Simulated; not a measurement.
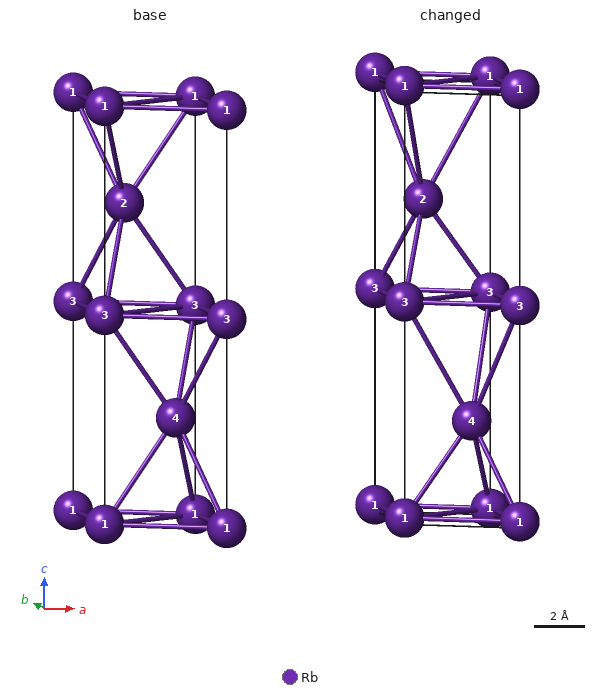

Left: a symmetric starting cell of Rb. Right: the same structure after one change, at the same scale. A ball-and-stick model of the cell of the calculation, seen slightly off an axis.

These are results of DFT PBEsol, scalar-relativistic, plane waves, PAW, not measurements. Set-up: plane-wave cutoff 420 eV; k-point mesh 9 × 9 × 2; occupations gaussian; smearing width 0.1 eV; no spin polarisation.

What distinguishes the right structure from the left one?

Answer. The cell is strained by +3.4 % along c and −5.6 % across it (volume −7.8 %) and atoms are displaced by 0.26 Å relative to the cell: Rb4 0.26 Å along −c. No relaxation follows. The starting cell wasn't computed here and needn't be at equilibrium, so the pressure needn't be due to the change alone.

And its effect?

Answer. The pressure is 0.1 GPa (not all of it need come from the change, since the unchanged cell can be under pressure at this level too). The principal stresses (compression positive) are −0.1 GPa along c and 0.2 GPa across it. The largest forces, 0.13 eV/Å, act on Rb1, Rb2, Rb3 and Rb4; on Rb1 it points along −c. The forces point straight back along the displacements (cosine −1.00). Among the bonded contacts that change: Rb–Rb 5.143 → 4.744 to 5.615 Å, Rb–Rb 5.089 → 4.805 Å. The space group (tolerance 0.01 Å) goes from P6_3/mmc (No. 194) to P6_3mc (No. 186).

The PBEsol single point behind this (4 atoms in its input) needed 31 s of wall time on one thread (processor not recorded). Launch command: `dft run input.yaml --threads 1 --pin off --max-ram 1331MiB --backend cpu --events-out ev --progress --plain --runs-dir out`. The program was a development build.
